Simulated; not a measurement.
System: ZnAg.

The calculation's input:

```
crystal:
  lattice:
    - [3.182505568, 0.0, 0.0]
    - [0.0, 3.182505568, 0.0]
    - [0.0, 0.0, 3.182505568]
  atoms:
    - { symbol: Zn, position: [0.5, 0.5, 0.5] }
    - { symbol: Ag, position: [0.0, 0.0, 0.0] }
basis:
  ecutwfc: 420
kpoints:
  mp_grid: { grid: [8, 8, 8] }
  band_path:
    path:
      - [[0.0, 0.0, 0.0], [0.0, 0.5, 0.0], [0.5, 0.5, 0.0], [0.0, 0.0, 0.0], [0.5, 0.5, 0.5], [0.0, 0.5, 0.0]]
      - [[0.5, 0.5, 0.5], [0.5, 0.5, 0.0]]
    npoints: 4
hamiltonian:
  xc: hse06
scf:
  occupations: { method: gaussian, width: 0.1 }
output:
  forces: true
  stress: true
  eigenvalues: true
  populations: true
  dos: { projected: true, de: 0.02 }
  bader: false
  write_density: true
  write_potential: true
  elf: true
  volumetric_format: npy
```

Command:

```sh
dft run input.yaml --threads 2 --pin off --max-ram 5120MiB --backend cpu --events-out ev --progress --plain --runs-dir out
```

Below, planes, directions and counts refer to the conventional cell (a = 3.18 Å, b = 3.18 Å, c = 3.18 Å, α = 90.00°, β = 90.00°, γ = 90.00°).

Space group Pm-3m; computed without spin polarisation.

Level of theory: DFT HSE06, scalar-relativistic, plane waves, PAW.

What will maps of the valence pseudo-density and electron localisation function show?

Answer. Zn–Ag (2.76 Å): ρ is about 0.23 e/Å³ halfway; the ELF is about 0.20 at the midpoint: no shared electron pair shows on this line.

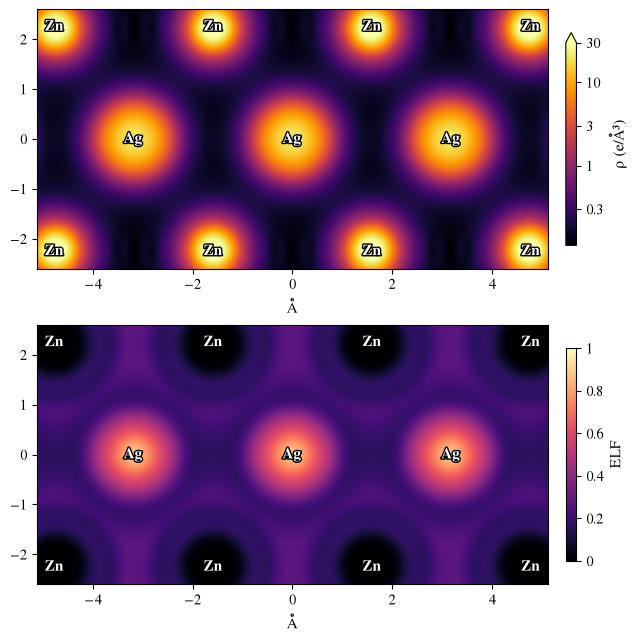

Computed valence pseudo-density and electron localisation function on the (110) plane of the conventional cell, in this order. 

The density is the valence pseudo-density of a PAW calculation; it isn't the true density close to the nuclei.

Timing: the HSE06 single point behind this (2 atoms in its input) took 6.4 min of wall time on 2 threads of Arm Neoverse V1. The host was shared, and the program was a development build.
